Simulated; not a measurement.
System: rocksalt MgS, space group Fm-3m, 2 atoms in the primitive cell, relaxed with r2SCAN; unstrained, cubic a = 5.203 Å. The cell is strained along x with the other two lengths held; symmetry fixes the atoms. Points keep the names of the unstrained cell; those that the strain makes unlike carry their directions on the cubic axes x, y, z. Level of theory: PBE, built-in PAW set, no spin polarisation, no spin-orbit coupling, 8×8×8 k mesh, 420 eV cutoff.

At 0 % the lowest conduction levels at the points plotted lie 2.79 eV (X [100]), 2.79 eV (X [010]/[001]) and 3.72 eV (Γ) above the valence top at Γ.

How does each level move from −5.6 % to +5.73 %?

X [100] goes from 2.65 through a maximum of 2.79 eV near 0 % to 2.75 eV, X [010]/[001] falls by 0.49 eV and Γ falls by 0.93 eV. Unstrained, the X points are equivalent. At +5.73 % the lowest conduction level is 2.47 eV at X [010]/[001] and 2.75 eV at X [100] above the valence top, a splitting of 0.28 eV, or 48 meV for each 1 % of strain on average.

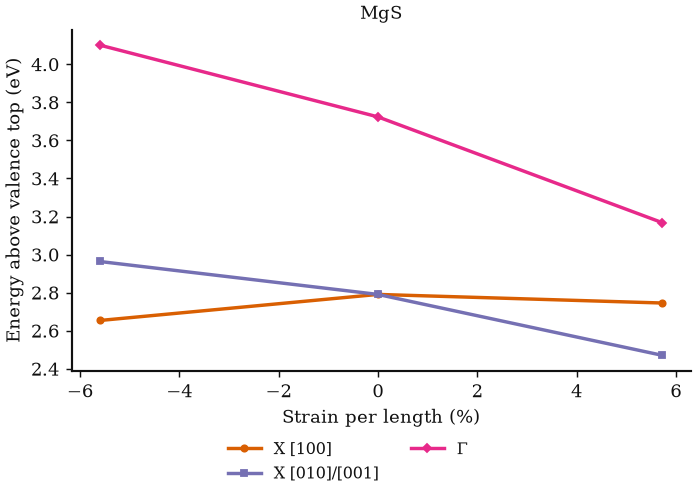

Lowest conduction level at each named k point, counted from the valence-band top at Γ.

```
 strain  X [100] (eV)  X [010]/[001] (eV)  Γ (eV)
 −5.6 %          2.65                2.96    4.10
    0 %          2.79                2.79    3.72
+5.73 %          2.75                2.47    3.17
```

The strain splits the threefold valence top at Γ, and levels count from its highest part. LDA, GGA and most meta-GGA functionals understate gaps. The usual form of MgS is rocksalt.

Cost: 3 timed runs behind this (PBE single point; inputs of 2 atoms) needed 0.27 to 0.43 s of wall time each, on 4 threads of various AMD EPYC, Arm Neoverse and Intel Xeon processors. Launch command: `dft run input.yaml --threads 4 --pin off --max-ram 5529MiB --backend cpu --events-out ev --progress --plain --runs-dir out`. The hosts were shared with other jobs. The program was a development build.
